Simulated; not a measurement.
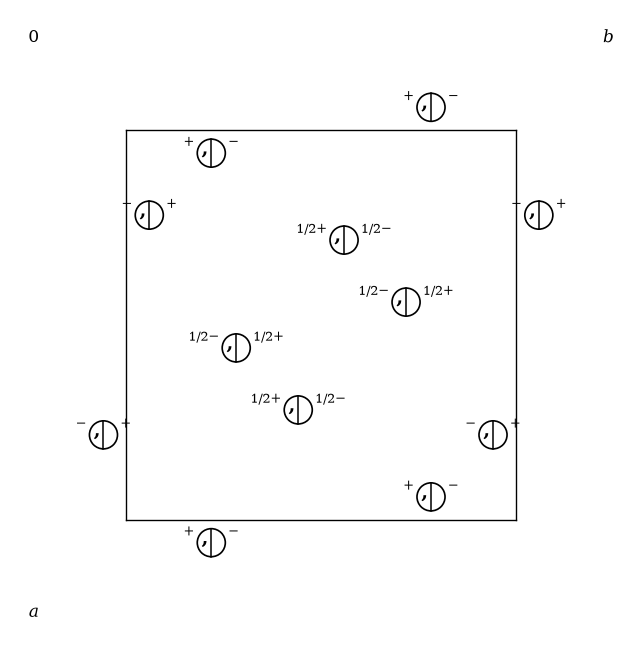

General positions of a space group, projected down c, computed from the operations of a computed or model structure of composition ZrO2.

A circle is a general position, a comma marks the mirror image, + and − with a fraction give the height (along the projection axis: ½+ is ½ plus the coordinate, − is its negative), and a split circle stands for two positions above each other.

Question: Identify the space group.

Answer: No. 136, P4₂/mnm; primitive tetragonal, point group 4/mmm, 16 general positions a cell.

Question: Write the general positions (in any order).

Answer: x, y, z
−x, −y, −z
−y+1/2, x+1/2, z+1/2
y+1/2, −x+1/2, −z+1/2
−x, −y, z
x, y, −z
y+1/2, −x+1/2, z+1/2
−y+1/2, x+1/2, −z+1/2
x+1/2, −y+1/2, −z+1/2
−x+1/2, y+1/2, z+1/2
−y, −x, −z
y, x, z
−x+1/2, y+1/2, −z+1/2
x+1/2, −y+1/2, z+1/2
y, x, −z
−y, −x, z

The PBE single point behind this (18 atoms in its input) took 1.1 s (wall time) on 4 threads (processor not recorded). The program was a development build.
